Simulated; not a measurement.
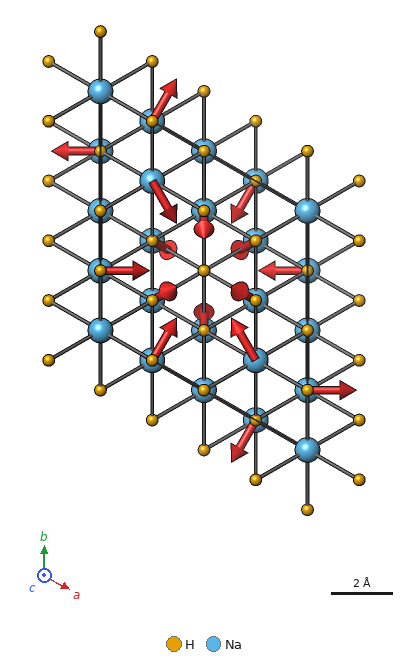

A relaxation of a defect cell of composition Na15H17. The starting structure is drawn; red arrows show the displacements, magnified 30 times.

A ball-and-stick model of the cell of the calculation, seen along the c axis.

Case: H on a Na site (a), charge +0, atoms relaxed at the host's cell.

Computed with an electronic-structure code, DFT PBE, scalar-relativistic, plane waves, PAW. Settings: plane-wave cutoff 420 eV; k-point mesh 2 × 2 × 2; occupations gaussian; smearing width 0.01 eV; mesh shifted by (0.5, 0.5, 0.5); no spin polarisation; atoms relaxed in a fixed cell; force threshold 0.025 eV/Å; at most 45 steps.

Which element moves most?

Answer. Sodium: up to 0.055 Å, against 0.006 Å for hydrogen.

Describe the change and its energy.

Answer. The largest moves, 0.055 Å, are those of Na atoms. Largest moves by element: Na 0.055 Å, H 0.006 Å. The lattice vectors keep their values. Near-neighbour distances that change, for instance: H–Na 2.415 → 2.455 Å, H–Na 2.415 → 2.377 Å. Bond angles that change, for instance: H–Na–H 180.0° → 177.4°. Over 1 accepted move (2 points after the start) the energy falls by 53.6 meV per cell of the calculation. The largest force component goes from 0.12 to 0.011 eV/Å. The line search rejected the trial step at point 1 of the run, counted from 0. The run took 7.2 s on 4 threads of Arm Neoverse V1, on a shared host, peak memory 0.78 GiB.

Limits of the set-up: the periodic images lie only 8.4 Å apart, so the values are limited by the cell's size.
